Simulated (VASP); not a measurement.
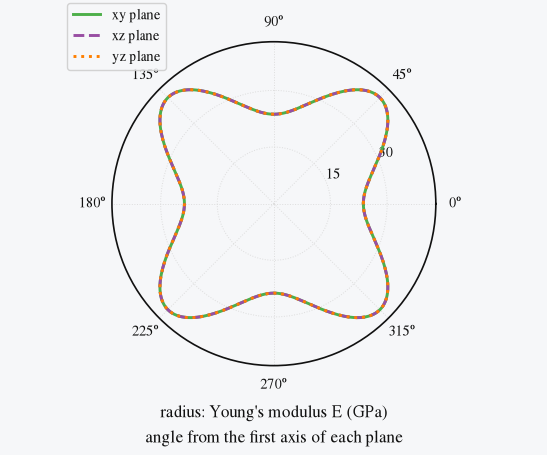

Plotted: Young's modulus as a function of direction in the xy, xz and yz planes.

How it was computed, with VASP 6.6.1: plane-wave DFT, no spin polarisation; elastic constants in Voigt order on the axes of the given cell. Level: r2SCAN.

For which of these solids was it computed?
A. BN, F-43m (No. 216), 5.9 Å³/atom
B. CdTe, F-43m (No. 216), 35.3 Å³/atom
C. BaTiO₃, P4mm (No. 99), 13.1 Å³/atom

Answer. B, CdTe: E along x, y, z: 23.7, 23.7, 23.7 GPa. The others give: BN, E along x, y, z: 758, 758, 758 GPa; BaTiO₃, E along x, y, z: 222, 222, 87.7 GPa.

For BaTiO₃, limits of the calculation: imaginary modes.

Cost: 3 timed runs behind this (r2SCAN elastic-constant) needed 3.8 to 78 min of wall time each, on 1 to 4 MPI ranks of Intel Xeon 6975P-C (Granite Rapids) or Intel Xeon Platinum 8488C (Sapphire Rapids). Shared hosts.
